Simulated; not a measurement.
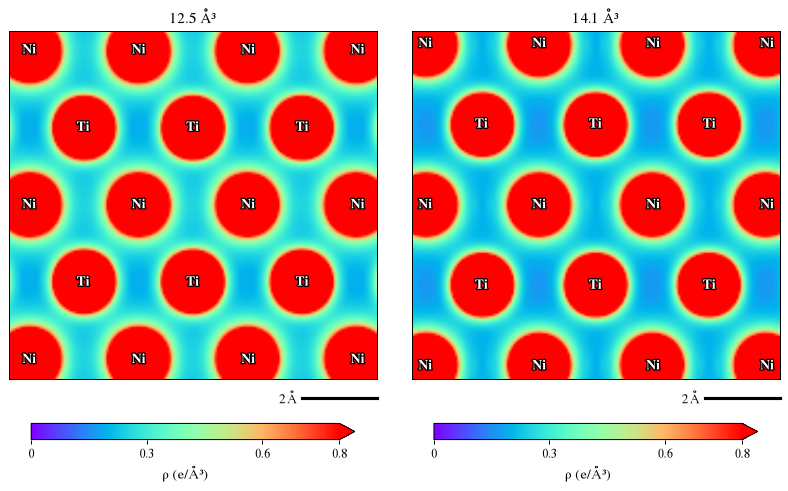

TiNi. The valence charge density (pseudo) of cells scaled evenly to different volumes (given per atom above each panel), on the (011) plane of each (indices in the axes of the cell below), at one length scale and on one colour scale.

A structure from a database of computed crystals, not necessarily the ambient phase; the program warned that a starting moment wasn't kept; spin-polarised, but the moments vanished.

All numbers below come from an electronic-structure code, Kohn-Sham DFT of a periodic cell, PBEsol, built-in PAW.

In a PAW calculation such maps are meaningful between the atoms, not at the nuclei.

The largest cell:

```xyz
2
Lattice="3.0467 0.0000 0.0000 0.0000 3.0467 0.0000 0.0000 0.0000 3.0467" Properties=species:S:1:pos:R:3 pbc="T T T"
Ni    0.0000    0.0000    0.0000
Ti    1.5233    1.5233    1.5233
```

| volume (Å³/atom) | Ti–Ni contact in the plane (Å) | ρ at its midpoint (e/Å³) | pressure (GPa) | 
| --- | --- | --- | --- |
| 12.54 | 2.535 | 0.307 | 8.4 | 
| 13.34 | 2.588 | ? | ? | 
| 14.14 | 2.638 | 0.259 | −11.4 | 

What values belong in the row with question marks?

Answer. Over the known rows ln ρ falls by 1.65 per Å of Ti–Ni distance (the line through the two), which gives 0.281 e/Å³ at 2.588 Å; the calculation gives 0.282 e/Å³. For the pressure, a straight line in volume between the neighbouring rows gives −1.5 GPa; the calculation gives −3.1, lower because pressure rises ever faster on compression.

Time and hardware: 3 timed runs behind this (PBEsol single point; inputs of 2 atoms) took 2 to 2.4 s of wall time each, on 2 threads of Intel Xeon Platinum 8488C (Sapphire Rapids). Launch command: `dft run input.yaml --threads 2 --pin off --max-ram 5632MiB --backend cpu --events-out ev --progress --plain --runs-dir out`. The hosts were shared with other jobs. The program was a development build.
